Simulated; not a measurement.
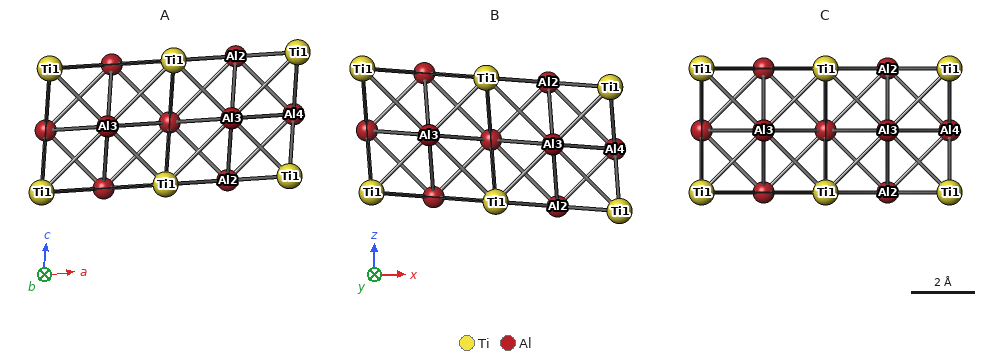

Energy scan for solid TiAl3 (Pm-3m), in which the cell is strained in shear in the xz plane, with the atoms kept at their fractional coordinates. x, y and z are the Cartesian axes of the input. Style: ball-and-stick. Shown: the cell of the calculation, repeated 2 × 2 × 1 with one cell outlined, along the b axis.

Method: DFT PBEsol, scalar-relativistic, plane waves, PAW. (plane-wave cutoff 420 eV; k-point mesh 12 × 12 × 12; occupations gaussian; smearing width 0.15 eV; no spin polarisation). Energies (free energies at the smearing named) are counted from the relaxed crystal.

> Rank the frames from lowest to highest energy.

Lowest first: C (the strain 0.00, 0.0 meV/atom), A (the strain 0.1312, 70.1 meV/atom), B (the strain −0.15, 92.5 meV/atom). Over the whole scan: of the computed points the lowest is at the strain 0.00, 0.0 meV/atom. The end points stand at 92.5 meV/atom (−0.15) and 92.5 meV/atom (0.15). The distortion takes the space group from Pm-3m to Cmmm. At the strain −0.15 the cell of the drawing goes a 3.948 → 3.959 Å, c 3.948 → 3.959 Å, β 90.0° → 98.6°.

Timing: 9 of the runs behind this (PBEsol single point; inputs of 4 atoms) needed 2.2 to 7.3 s of wall time each (median 7.1 s), on one thread of Intel Xeon 6975P-C (Granite Rapids). Launch command: `dft run input.yaml --threads 1 --pin off --max-ram 2560MiB --backend cpu --events-out ev --progress --plain --runs-dir out`. The hosts were shared, and the program was a development build.
